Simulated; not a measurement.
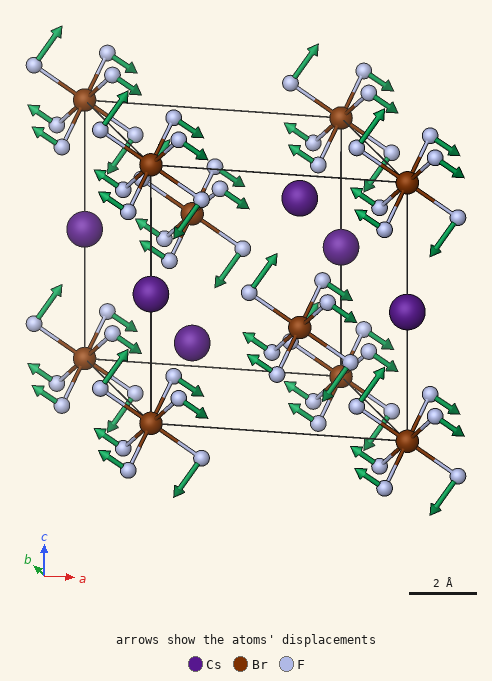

One vibrational mode of solid CsBrF$_{6}$ at the zone centre. The green arrows give the relative displacements of the atoms. A ball-and-stick model of the conventional cell (3 times the calculation's cell), seen slightly off an axis. Lengths and directions refer to the drawn axes. Only the shorter bonds are drawn.

Computed with an electronic-structure code, DFT PBEsol, scalar-relativistic, plane waves, PAW. Set-up: plane-wave cutoff 420 eV; k-point mesh 6 × 6 × 6; occupations gaussian; smearing width 0.05 eV; no spin polarisation.

Frequencies are those without the non-analytic (LO–TO) term.

> Describe the mode and give its frequency.

This is the E_g mode (doubly degenerate; one member of the set is drawn) at 60 cm⁻¹, optical level 4 of 14, counted from below, Raman-active by symmetry. The Cs and Br atoms stay at rest; atoms of one kind move against one another, with no net shift of their sublattice.

The PBEsol phonon run behind this needed 4.8 min of wall time on 2 threads of Arm Neoverse V1, with a peak memory of 0.76 GiB. The host was shared with other jobs. The program was a development build.
